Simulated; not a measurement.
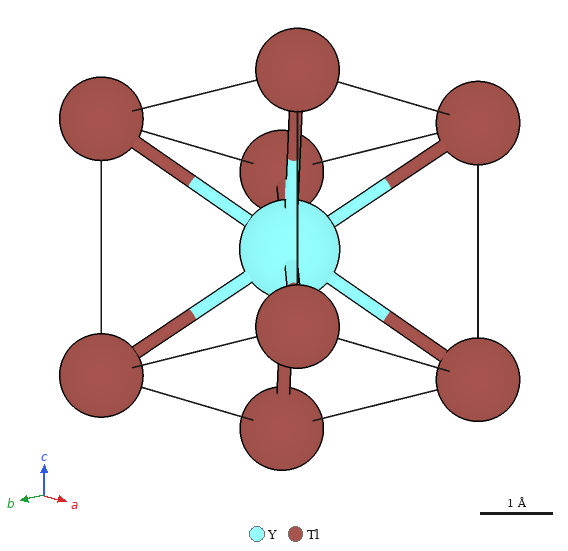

We look at a ball-and-stick model of the crystal from a general direction. The wireframe shows the conventional unit cell.

State composition, symmetry and coordination.

Formula: YTl. Symmetry: Pm-3m (No. 221), primitive cubic lattice. This arrangement goes by the name caesium chloride (CsCl, B2) type. In the cell are 1 Y, 1 Tl, which makes 1 formula unit. Around each Y lie eight Tl in a cubic arrangement at about 3.2 Å. Around each Tl lie eight Y in a cubic arrangement at about 3.2 Å. The bonds build a three-dimensional framework.

Origin of the cell: a structure as deposited in the Crystallography Open Database. Earlier steps of the study may have refined or changed the cell and positions. A calculation with the program used it as input.

Run time: the run behind this (2 atoms in its input) took 42 s (wall time) on one thread of Arm Neoverse V2, with a peak memory of 0.41 GiB. The host was shared, so the time is rough. The program was a development build.
